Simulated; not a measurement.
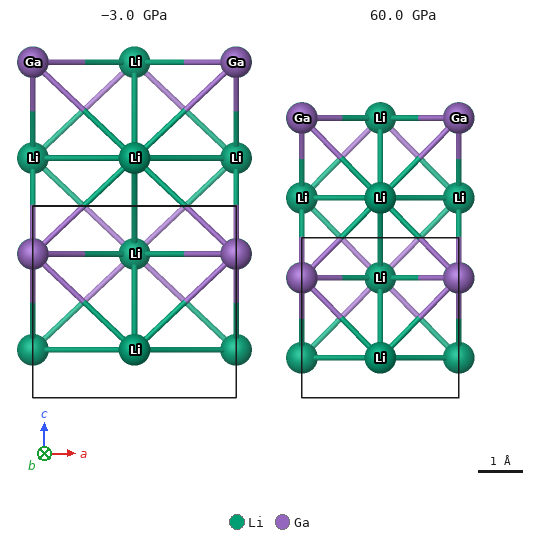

Crystalline Li2Ga (set up in Cmcm), relaxed (cell and atoms) at several target pressures. The picture shows the first and the last member. Style: ball-and-stick. Shown: the conventional cell (2 times the calculation's cell), repeated 1 × 1 × 2 with one cell outlined, along the b axis. Lengths and directions refer to the drawn axes.

Computed with an electronic-structure code: DFT r2SCAN, scalar-relativistic, plane waves, PAW. Settings: plane-wave cutoff 500 eV; k-point mesh 10 × 10 × 8 at −3.0 to 3.0, 10 × 10 × 10 at 8.0 to 60.0 GPa; occupations gaussian; smearing width 0.1 eV; no spin polarisation; cell and atoms relaxed; force threshold 0.008 eV/Å.

| pressure (GPa) | volume (Å³/atom) | a (Å) | b (Å) | c (Å) |
| --- | --- | --- | --- | --- |
| −3.0 | 17.009 | 4.680 | 9.874 | 4.417 |
| 0.0 | 15.260 | 4.501 | 9.432 | 4.314 |
| 3.0 | 14.167 | 4.380 | 9.168 | 4.234 |
| 8.0 | ? | ? | ? | ? |
| 15.0 | 11.788 | 4.079 | 8.620 | 4.023 |
| 30.0 | 10.287 | 3.870 | 8.245 | 3.869 |
| 60.0 | 8.675 | 3.612 | 7.826 | 3.683 |

Q: Estimate the missing row from the others, and compare with the calculation.

A: Murnaghan's form V = V₀(1 + B′P/B₀)^(−1/B′), with V₀ = 15.260 Å³ from the row at zero pressure, fits the other rows with B₀ = 34.2 GPa and B′ = 3.55 (largest miss 0.074 Å³). At 8.0 GPa it gives 15.260 × (1 + 3.55 × 8.0/34.2)^(−1/3.55) = 12.871 Å³ per atom. The calculation gives 12.927 Å³/atom (a = 4.225 Å, b = 8.893 Å, c = 4.128 Å). The estimate is 0.056 Å³/atom too low. From the first member to the last: Ga–Li 3.389 → 2.489 Å, Ga–Li 3.004 → 2.246 Å, Li–Li 2.782 → 2.143 Å. New near contacts form, among them: Ga–Li (3.39 → 2.49 Å).

The whole series:

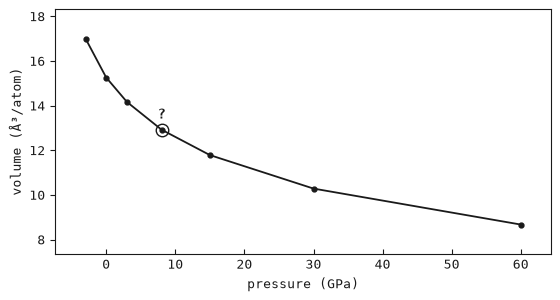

Whether another phase lies lower wasn't checked.

Cost: 7 of the runs behind this (inputs of 6 atoms) needed 2.4 to 4.2 min of wall time each (median 3.2 min), on one thread of Arm Neoverse V1 or Intel Xeon Platinum 8259CL (Skylake/Cascade Lake). Of these: r2SCAN cell relaxation, 3.8 min. Launch command: `dft run input.yaml --threads 1 --pin off --max-ram 2560MiB --backend cpu --events-out ev --progress --plain --runs-dir out`. The hosts were shared, so the times are rough. The program was a development build.
